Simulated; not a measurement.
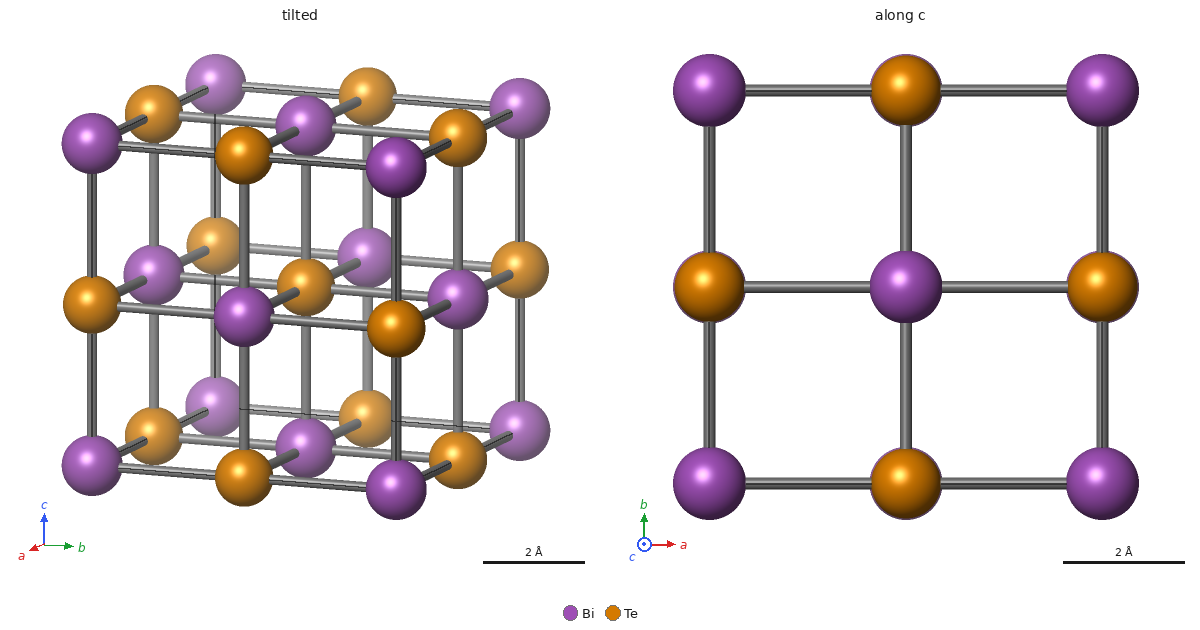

The figure gives a ball-and-stick picture of the atoms, viewed slightly off an axis and along the c axis. The wireframe shows the conventional unit cell. Cell: a = 6.50 Å, b = 6.50 Å, c = 6.50 Å, α = 90.00°, β = 90.00°, γ = 90.00°.

The model was built from a structure as deposited in the Crystallography Open Database. Earlier steps of the study may have refined or changed the cell and positions. It went into a calculation with the program.

### Notes on the structure:

The material is BiTe. Its lattice is face-centred cubic, its space group Fm-3m (No. 225). The arrangement is known as rock salt (NaCl type). The cell comprises 4 formula units: 4 Bi, 4 Te. Bi is coordinated by six Te in an octahedral arrangement at about 3.3 Å. The neighbours of Te are six Bi in an octahedral arrangement at about 3.3 Å. The bonds build a three-dimensional framework.

Run with DFT PBE, scalar-relativistic, plane waves, PAW and these settings: a basis cut at 420 eV, k-points about 0.10 Å⁻¹ apart, Gaussian smearing of 0.1 eV, no spin polarisation.

### Does it come out as a metal, or with a gap?

A metal: bands cross the Fermi level.

### Predict the Bader charges.

Bi +0.42 e; Te -0.42 e.

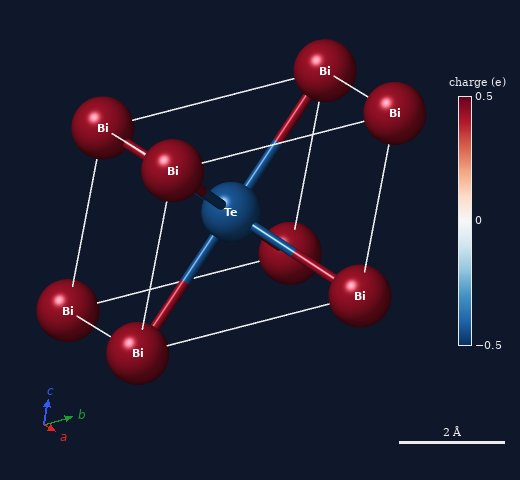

The atoms coloured by those charges. The run's cell of 2 atoms is drawn, so axes and origin can differ from the first picture.

### Is this an equilibrium geometry for the method given?

Yes. All forces vanish to within 0.01 eV/Å. The pressure is 0.0 GPa, close to zero.

The PBE single point behind this (2 atoms in its input) needed 26 s (wall time) on one thread of Intel Xeon Platinum 8488C (Sapphire Rapids), with a peak memory of 0.56 GiB. Launch command: `dft run input.yaml --threads 1 --pin off --max-ram 2560MiB --backend cpu --events-out ev --progress --plain --runs-dir out`. The host was shared with other jobs. The program was a development build.
